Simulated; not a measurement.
Run report: TiAl, geometry relaxation (part 2 of 2)

The same run, continued: TiAl (slab, 6 atoms in the cell); DFT PBE, scalar-relativistic, plane waves, PAW, PAW set soft_1, no spin polarisation; cutoff 420 eV, 10×6×1 k-mesh, Gaussian smearing of 0.1 eV. The structure derives from an entry of the Crystallography Open Database. The input holds or restrains some coordinates.

Geometry of the input (Å; fractional positions):
```
2.8219  0.0000  0.0000
0.0000  4.9580  0.0000
0.0000  0.0000  18.6405
Ti 0.0000  0.3239  0.3755
Al 0.5000  0.8239  0.3755
Ti 0.0000  0.6479  0.5000
Al 0.5000  0.1479  0.5000
Ti 0.0000  0.9718  0.6245
Al 0.5000  0.4718  0.6245
```

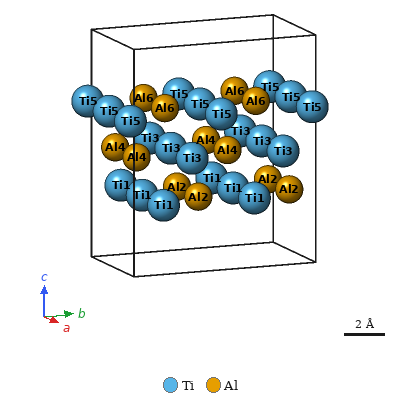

**Figure 1.** The geometry at step 2 of the log (spheres-only view of the 2 × 2 repeat of the cell, with the vacuum cut short, seen slightly off an axis; atoms are numbered from 1 in the order of the input).

**The program's output, continued**
```
SCF iter   1: F=—  HF=-9110.983706 eV  |F-HF|=—  |Δ(HF+E_count)|=         —  Δρ=2.99e-3  dr2=8.61e-2  ethr=9.47e-4  p=-0.011 e·Å  D=-7.32e-3 V/Å  ΔV_dip=0.14 eV  dr2_dipole=1.71e-3  V_vac-E_F(+/−)=4.31/4.17 eV  ⟨swp⟩=3.3  Hψ=1626  notcnv=0  defer=18
efield: sawtooth ramp at fractional position 0.9800 (handed on by an earlier solve), width 0.0400; the density the first Hamiltonian is built on has a dipole p = -0.011 e·Å; the dipole correction subtracts the counter field D = -7.32e-3 V/Å, which shifts the + side's vacuum level by +0.14 eV against the − side's; the planar-averaged density in the ramp window peaks in size at 1.9e-6 e/Å³
preconditioner: auto → LDOS  [metal: Δε(μ)=0.017 eV  Ē_g=3.492 eV  σ=0.100 eV  W_gap=0.10  n_scr=30 (ndim 8)  ℏωp=10.5 eV  f_vac=0.516  D(μ)=7.71/eV (n_scr^D=40)  β→1.0]
SCF iter   2: F=—  HF=-9110.977912 eV  |F-HF|=—  |Δ(HF+E_count)|=   5.79e-3  Δρ=1.65e-3  dr2=1.93e-2  ethr=1.91e-4  p=-0.010 e·Å  D=-7.09e-3 V/Å  ΔV_dip=0.13 eV  dr2_dipole=2.18e-3  V_vac-E_F(+/−)=4.33/4.19 eV  ⟨swp⟩=2.2  Hψ=1091  notcnv=0  defer=18
SCF iter   3: F=—  HF=-9110.977569 eV  |F-HF|=—  |Δ(HF+E_count)|=   3.42e-4  Δρ=5.15e-4  dr2=1.35e-3  ethr=4.28e-5  p=-0.009 e·Å  D=-6.28e-3 V/Å  ΔV_dip=0.12 eV  dr2_dipole=7.25e-5  V_vac-E_F(+/−)=4.30/4.18 eV  ⟨swp⟩=2.0  Hψ=918  notcnv=0  defer=18
SCF iter   4: F=—  HF=-9110.977401 eV  |F-HF|=—  |Δ(HF+E_count)|=   1.69e-4  Δρ=2.65e-4  dr2=3.72e-4  ethr=2.99e-6  p=-0.009 e·Å  D=-6.10e-3 V/Å  ΔV_dip=0.11 eV  dr2_dipole=1.48e-5  V_vac-E_F(+/−)=4.30/4.18 eV  ⟨swp⟩=3.1  Hψ=1347  notcnv=0  defer=18
SCF iter   5: F=—  HF=-9110.977405 eV  |F-HF|=—  |Δ(HF+E_count)|=   4.41e-6  Δρ=1.03e-4  dr2=3.31e-5  ethr=8.28e-7  p=-0.008 e·Å  D=-5.86e-3 V/Å  ΔV_dip=0.11 eV  dr2_dipole=2.90e-6  V_vac-E_F(+/−)=4.29/4.18 eV  ⟨swp⟩=1.2  Hψ=703  notcnv=0  defer=18
SCF iter   6: F=-9110.977430 eV  HF=-9110.977431 eV  |F-HF|=6.67e-7  |Δ(HF+E_count)|=   2.58e-5  Δρ=3.41e-5  dr2=2.89e-6  ethr=1.91e-8  p=-0.008 e·Å  D=-5.58e-3 V/Å  ΔV_dip=0.10 eV  dr2_dipole=1.56e-10  V_vac-E_F(+/−)=4.29/4.18 eV  ⟨swp⟩=11.8  Hψ=3367  notcnv=0
SCF 3 converged in 6 iterations: F = -9110.977430 eV  dr2 = 2.89e-6
  greatest PAW one-centre occupation: 0.999 electrons in one spin orbital (limit 2), on the Ti atom at site 4 (counted from 0), in its partial waves of l = 0
relax step   3: F+E_penalty+E_count = -9110.97743027 eV  Δ(F+E_penalty+E_count) = -1.309e-2 eV  max|allowed force component| = 3.807e-2 eV/Å  Δτ_max = 0.0681 Å  (6 SCF iters, dr2 threshold 8.59e-6 eV, accepted)
SCF iter   1: F=—  HF=-9110.977899 eV  |F-HF|=—  |Δ(HF+E_count)|=         —  Δρ=4.98e-4  dr2=2.86e-3  ethr=2.37e-5  p=-0.008 e·Å  D=-5.58e-3 V/Å  ΔV_dip=0.10 eV  dr2_dipole=3.81e-4  V_vac-E_F(+/−)=4.28/4.18 eV  ⟨swp⟩=2.0  Hψ=1225  notcnv=0
efield: sawtooth ramp at fractional position 0.9800 (handed on by an earlier solve), width 0.0400; the density the first Hamiltonian is built on has a dipole p = -0.008 e·Å; the dipole correction subtracts the counter field D = -5.58e-3 V/Å, which shifts the + side's vacuum level by +0.10 eV against the − side's; the planar-averaged density in the ramp window peaks in size at 1.8e-6 e/Å³
preconditioner: auto → LDOS  [metal: Δε(μ)=0.031 eV  Ē_g=3.484 eV  σ=0.100 eV  W_gap=0.17  n_scr=30 (ndim 8)  ℏωp=10.5 eV  f_vac=0.516  D(μ)=7.28/eV (n_scr^D=36)  β→1.0]
SCF iter   2: F=—  HF=-9110.977751 eV  |F-HF|=—  |Δ(HF+E_count)|=   1.48e-4  Δρ=2.34e-4  dr2=3.88e-4  ethr=6.36e-6  p=-0.008 e·Å  D=-5.51e-3 V/Å  ΔV_dip=0.10 eV  dr2_dipole=3.31e-5  V_vac-E_F(+/−)=4.29/4.18 eV  ⟨swp⟩=1.5  Hψ=957  notcnv=0
SCF iter   3: F=—  HF=-9110.977748 eV  |F-HF|=—  |Δ(HF+E_count)|=   3.64e-6  Δρ=6.83e-5  dr2=2.13e-5  ethr=8.62e-7  p=-0.008 e·Å  D=-5.38e-3 V/Å  ΔV_dip=0.10 eV  dr2_dipole=5.38e-9  V_vac-E_F(+/−)=4.28/4.18 eV  ⟨swp⟩=2.1  Hψ=941  notcnv=0
SCF iter   4: F=—  HF=-9110.977598 eV  |F-HF|=—  |Δ(HF+E_count)|=   1.50e-4  Δρ=3.45e-5  dr2=5.40e-6  ethr=4.74e-8  p=-0.008 e·Å  D=-5.37e-3 V/Å  ΔV_dip=0.10 eV  dr2_dipole=4.13e-7  V_vac-E_F(+/−)=4.28/4.18 eV  ⟨swp⟩=3.2  Hψ=1320  notcnv=0
SCF iter   5: F=—  HF=-9110.977600 eV  |F-HF|=—  |Δ(HF+E_count)|=   1.97e-6  Δρ=9.21e-6  dr2=1.33e-7  ethr=1.20e-8  p=-0.008 e·Å  D=-5.31e-3 V/Å  ΔV_dip=0.10 eV  dr2_dipole=2.13e-9  V_vac-E_F(+/−)=4.28/4.18 eV  ⟨swp⟩=2.3  Hψ=889  notcnv=0
SCF iter   6: F=-9110.977600 eV  HF=-9110.977600 eV  |F-HF|=2.35e-8  |Δ(HF+E_count)|=   3.34e-7  Δρ=3.41e-6  dr2=2.69e-8  ethr=2.22e-10  p=-0.008 e·Å  D=-5.30e-3 V/Å  ΔV_dip=0.10 eV  dr2_dipole=1.63e-10  V_vac-E_F(+/−)=4.28/4.18 eV  ⟨swp⟩=9.0  Hψ=3015  notcnv=0
SCF 4 converged in 6 iterations: F = -9110.977600 eV  dr2 = 2.69e-8
relax step   4: F+E_penalty+E_count = -9110.97760025 eV  Δ(F+E_penalty+E_count) = -1.700e-4 eV  max|allowed force component| = 1.908e-3 eV/Å  Δτ_max = 0.0068 Å  (6 SCF iters, accepted)
SCF converged after 6 iterations
Free energy (F): -9110.977600 eV
Harris-Foulkes:  -9110.977600 eV  (|F-HF|=2.35e-8)
Internal energy: -9110.941525 eV  (E = F + TS)
E sigma→0 (E₀):  -9110.959563 eV
Entropy (-TS):   -0.036075 eV (-6.013 meV/atom)
Fermi energy:    1.543302 eV
Dipole field:    D = -0.005314 V/Å  (p = -0.007658 e·Å, saw-weighted, corrected)
Work function:   Φ+ = 4.2821 eV   Φ− = 4.1831 eV
Levels:          The Fermi level and band energies are counted from a zero that moves with the ramp; work functions are not
--- Per-component energies (eV) ---
  E_band       = -916.653346
  E_kinetic    = 907.128212
  E_local      = -20344.924046  (includes V_loc(G=0)·N_el)
  E_nonlocal   = 214.682386
  E_hartree    = 9679.330329
  E_xc         = -458.411510
  E_vxc        = -519.578196  (∫ρ·V_xc dr)
  E_paw        = -4535.636911  (= ΣΔE_a)
  E_vpaw       = -532.607045  (= ΣTr[D̂ρ^β])
  E_aug_tail   = -0.000246  (compensation charges beyond the density's cutoff)
  E_efield     = 0.000020  (sawtooth field / dipole correction)
  E_vefield    = -0.007727  (∫n·V_field dr)
  E_ewald      = 5426.890240
  E_smearing   = -0.036075  (= −TS)
  E_closure    = -0.000000  (closes the sum)
  Σ components = -9110.977600   (vs F -9110.977600, Δ=0.00e0)
--- Forces (eV/Å), atoms counted from 1 ---
  atom   1  Ti     0.00000000    -0.00499495     0.30352241
  atom   2  Al    -0.00000000     0.00417054    -0.30300027
  atom   3  Ti    -0.00000000    -0.00052965     0.00175979
  atom   4  Al     0.00000000     0.00058990    -0.00030537
  atom   5  Ti    -0.00000000     0.00190827    -0.00175515
  atom   6  Al    -0.00000000    -0.00114134    -0.00017852
  max |Σ_I F_I| component: 4.29e-5 eV/Å
--- Band table (eV; the first three rows and the last of 24) ---
  k-point 0: bands = ["-55.3469", "-55.2738", "-54.9283", "-31.7919", "-31.7083", "-31.6334", "-31.5528", "-31.3384", "-31.2306", "-31.1816", "-31.0911", "-30.9073", "-6.8991", "-5.3721", "-3.7613", "-0.7883", "-0.6772", "-0.3334", "-0.1597", "0.7154", "0.8892", "1.1885", "1.3393", "1.4961", "1.7165", "2.7731", "2.9993", "3.3997", "3.4681"]
  k-point 1: bands = ["-55.3469", "-55.2738", "-54.9283", "-31.7921", "-31.7084", "-31.6340", "-31.5532", "-31.3383", "-31.2306", "-31.1816", "-31.0911", "-30.9073", "-6.7370", "-5.2502", "-3.7348", "-1.7442", "-1.0621", "-0.0114", "0.1532", "0.6930", "0.8010", "1.0433", "1.2493", "1.6347", "1.8724", "2.6677", "3.0425", "3.3898", "3.5710"]
  k-point 2: bands = ["-55.3468", "-55.2738", "-54.9283", "-31.7926", "-31.7086", "-31.6353", "-31.5541", "-31.3381", "-31.2306", "-31.1816", "-31.0910", "-30.9073", "-6.2946", "-5.0493", "-3.8088", "-2.4594", "-1.7243", "-0.5323", "0.1805", "0.6648", "0.9090", "1.0374", "1.2938", "1.8514", "2.1688", "2.5665", "3.1431", "3.3695", "3.4820"]
  k-point 23: bands = ["-55.2905", "-55.2172", "-54.8708", "-31.7384", "-31.6874", "-31.6539", "-31.6397", "-31.5782", "-31.4985", "-31.3715", "-31.2807", "-31.0427", "-2.9547", "-1.8759", "-1.4663", "-1.3876", "-0.7765", "0.0540", "0.4730", "0.9577", "1.0204", "1.5042", "1.6802", "1.8595", "2.0971", "2.1683", "2.3249", "2.5156", "3.0584"]
--- Relaxed structure (4 steps of the walk, 4 accepted, 0 SCFs on fresh bases) ---
  F+E_penalty+E_count = -9110.97760025 eV   max|allowed force component| = 1.908e-3 eV/Å
  atoms:
    - { symbol: Ti, position: [0.0, 0.3239294200000001, 0.37552720310000004] }
    - { symbol: Al, position: [0.5, 0.8239294200000002, 0.37552720310000004] }
    - { symbol: Ti, position: [-2.5693512950254968e-18, 0.6376472249850508, 0.4992126960994738] }
    - { symbol: Al, position: [0.5, 0.14016787356531024, 0.49809920093679705] }
    - { symbol: Ti, position: [-6.726427844561893e-18, 0.9594831213953735, 0.6185739895570255] }
    - { symbol: Al, position: [0.5, 0.4565330415300532, 0.6269775563275284] }
```

**Trajectory as extended XYZ (Å, eV, eV/Å), 4 frames, from step=1 to step=4**
```
6
Lattice="2.8219 0.0000 0.0000 0.0000 4.9580 0.0000 0.0000 0.0000 18.6405" Properties=species:S:1:pos:R:3:forces:R:3 step=1 energy=-9110.94576
Ti    0.0000    1.6061    7.0000    0.0000   0.0081   0.4137
Al    1.4109    4.0851    7.0000    0.0000   0.0714  -0.2406
Ti    0.0000    3.2121    9.3202    0.0000  -0.0001  -0.0001
Al    1.4109    0.7331    9.3202    0.0000   0.0000  -0.0001
Ti    0.0000    4.8182   11.6405    0.0000  -0.0082  -0.4136
Al    1.4109    2.3391   11.6405    0.0000  -0.0713   0.2406
6
Lattice="2.8219 0.0000 0.0000 0.0000 4.9580 0.0000 0.0000 0.0000 18.6405" Properties=species:S:1:pos:R:3:forces:R:3 step=2 energy=-9110.96434
Ti    0.0000    1.6061    7.0000    0.0000   0.0245   0.2519
Al    1.4109    4.0851    7.0000    0.0000   0.0262  -0.3415
Ti    0.0000    3.1678    9.3001    0.0000  -0.0147  -0.1133
Al    1.4109    0.7163    9.2737    0.0000  -0.0664  -0.1203
Ti    0.0000    4.7586   11.4558    0.0000   0.0464   0.3707
Al    1.4109    2.2655   11.6873    0.0000  -0.0157  -0.0481
6
Lattice="2.8219 0.0000 0.0000 0.0000 4.9580 0.0000 0.0000 0.0000 18.6405" Properties=species:S:1:pos:R:3:forces:R:3 step=3 energy=-9110.97743
Ti    0.0000    1.6061    7.0000    0.0000   0.0000   0.3067
Al    1.4109    4.0851    7.0000    0.0000   0.0075  -0.3023
Ti    0.0000    3.1641    9.3068    0.0000  -0.0150  -0.0246
Al    1.4109    0.6976    9.2854    0.0000  -0.0020  -0.0193
Ti    0.0000    4.7557   11.5239    0.0000   0.0101   0.0381
Al    1.4109    2.2623   11.6860    0.0000  -0.0005   0.0019
6
Lattice="2.8219 0.0000 0.0000 0.0000 4.9580 0.0000 0.0000 0.0000 18.6405" Properties=species:S:1:pos:R:3:forces:R:3 step=4 energy=-9110.97760
Ti    0.0000    1.6061    7.0000    0.0000  -0.0050   0.3035
Al    1.4109    4.0851    7.0000    0.0000   0.0042  -0.3030
Ti    0.0000    3.1615    9.3056    0.0000  -0.0005   0.0018
Al    1.4109    0.6950    9.2848    0.0000   0.0006  -0.0003
Ti    0.0000    4.7572   11.5305    0.0000   0.0019  -0.0018
Al    1.4109    2.2635   11.6872    0.0000  -0.0011  -0.0002
```

**Results in brief**

| quantity | value |
| --- | --- |
| outcome | converged under the restraints of the input |
| electrons treated | 45 |
| free energy | −9110.9776 eV |
| work function, top face | 4.28 eV |
| work function, bottom face | 4.18 eV |
| Fermi energy | 1.543 eV |
| gap on the k-point mesh | none (metallic) |
| final volume | 260.80 Å³ |
| work function (upper face) | 4.28 eV |
| largest force (length of the vector) at the end, held atoms and coordinates included | 0.304 eV/Å |
| hardware | 1 thread of Intel Xeon (Sapphire Rapids), 16 GiB of memory available, shared host |
| wall time | 44 s |
| peak memory | 0.56 GiB |
